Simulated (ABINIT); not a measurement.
System: zincblende GaN, space group F-43m, 2 atoms in the primitive cell; cubic a = 4.507 Å. Starting point: PBE, PseudoDojo NC SR PBE v0.4.1 standard, no spin polarisation, no spin-orbit coupling, 4×4×4 k mesh, 980 eV cutoff, fixed occupations (ABINIT). Many-body step: COHSEX one shot with cutoff of the screening (Ha) 12.6, bands in the sums 77, wave-function cutoff in the screening (Ha) 25.2 and frequency treatment static.

In PBE the smallest gap over these k points is 1.74 eV, with direct gaps of 1.74 eV at Γ.

What does COHSEX one shot give?

Answer. Over the k points that were corrected, the smallest gap goes from 1.74 eV in PBE (direct at Γ) to 3.34 eV in COHSEX one shot (direct at Γ), a change of +1.60 eV (+92 %).

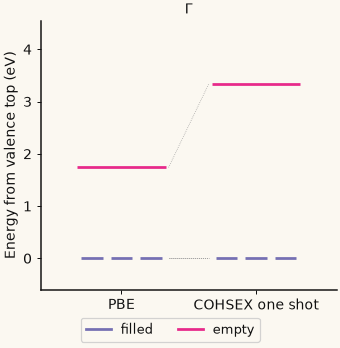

Levels at Γ in PBE and in COHSEX one shot, each set counted from its own valence top. Only the states that were corrected are drawn, so degenerate partners can be missing.

```
k point  PBE direct gap (eV)  COHSEX one shot direct gap (eV)
      Γ                 1.74                             3.34
```

The k mesh is coarse (spacing up to 0.60 Å⁻¹), so the values aren't converged. The k mesh is coarse for a many-body step. A filled d shell is in the valence without the s and p states of its shell, which makes GW gaps too small, often by several tenths of an eV. The usual form of GaN is wurtzite. Bands, cutoffs and mesh are finite, so these values aren't at the basis limit.

The ABINIT run behind this (2 atoms in its input) took 2.4 min of wall time on one thread of Intel Xeon at 2.5 GHz (Skylake/Cascade Lake). The command was `abinit run.abi > log 2>&1`. The host was shared, so the time is rough.
